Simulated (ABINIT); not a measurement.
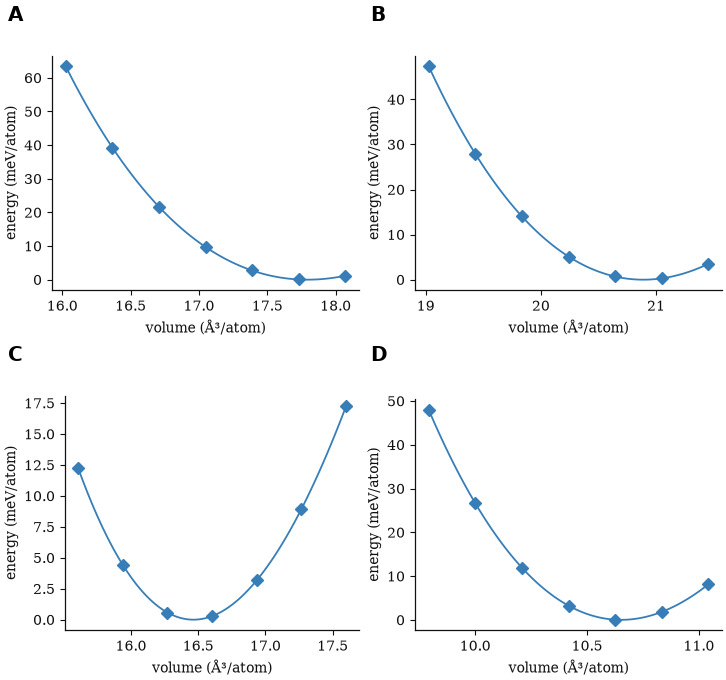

Each panel shows the energy against volume for one of these solids: Ag, Fm-3m (No. 225); Al, Fm-3m (No. 225); AlN, F-43m (No. 216); GaP, F-43m (No. 216).

Calculation (ABINIT 10.8.3): plane-wave DFT, no spin polarisation; energies at scaled volumes of the given cell, shape and fractions fixed, counted from the fit's minimum, third-order Birch-Murnaghan fit. Level: PBE.

Which panel belongs to which solid?

A is Ag (energy from 0.07 meV/atom to 63.38 meV/atom, V0 17.79 Å³/atom, B0 90.1 GPa); B is GaP (energy from 0.30 meV/atom to 47.30 meV/atom, V0 20.89 Å³/atom, B0 77 GPa); C is Al (energy from 0.28 meV/atom to 17.23 meV/atom, V0 16.46 Å³/atom, B0 79.7 GPa); D is AlN (energy from 0.04 meV/atom to 48.00 meV/atom, V0 10.65 Å³/atom, B0 193 GPa).

For Ag, limits of the calculation: pressures at fixed basis lie under the slope of the energies.

For Al, limits of the calculation: pressures at fixed basis lie under the slope of the energies.

For AlN, limits of the calculation: pressures at fixed basis lie under the slope of the energies.

For GaP, limits of the calculation: pressures at fixed basis lie under the slope of the energies.

Timing: 4 timed runs behind this (PBE equation of state) took 18 s to 2.6 min of wall time each, on one thread of Arm Neoverse V1 or Arm Neoverse V2. Launch command: `abinit run.abi > log 2>&1`. The hosts were shared with other jobs.
